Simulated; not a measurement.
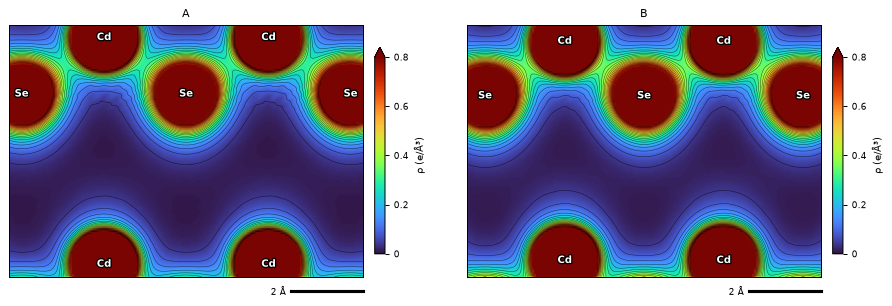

CdSe. The valence charge density (pseudo) of two cells that differ in size, on the (101̄) plane of each (indices in the axes of the calculation cell), at one length scale and on one colour scale; one has 28.1 and the other 31.1 Å³ an atom.

Theory: DFT PBEsol, scalar-relativistic, plane waves, PAW.

Core electrons are frozen (PAW), and the valence fields are smoothed inside the atomic spheres.

The larger cell:

```
Cd Se
1.0
     0.00000    3.23119    3.23119
     3.23119    0.00000    3.23119
     3.06489    3.06489    0.16630
Cd Se
1 1
Direct
  0.00000 0.00000 0.00000
  0.75000 0.75000 0.75000
```

The smaller cell: a = 4.418 Å, b = 4.418 Å, c = 4.194 Å, α = 58.21°, β = 58.21°, γ = 60.00°.

**Which is the denser cell? Describe the effect of the change.**

Panel B is the smaller cell, by 10 % in volume. From the larger cell to the smaller, one Cd–Se contact goes from 2.78 to 2.68 Å, and the density at its midpoint from 0.3 to 0.35 e/Å³; the pressure goes from −3.7 to 0.6 GPa; the Kohn–Sham gap goes from 0.40 eV to 0.51 eV.

Of two timed runs behind this (PBEsol single point; inputs of 2 atoms), the shorter took 14 s of wall time and the longer 17 s, on one thread of Arm Neoverse V2. The hosts were shared with other jobs. The program was a development build.
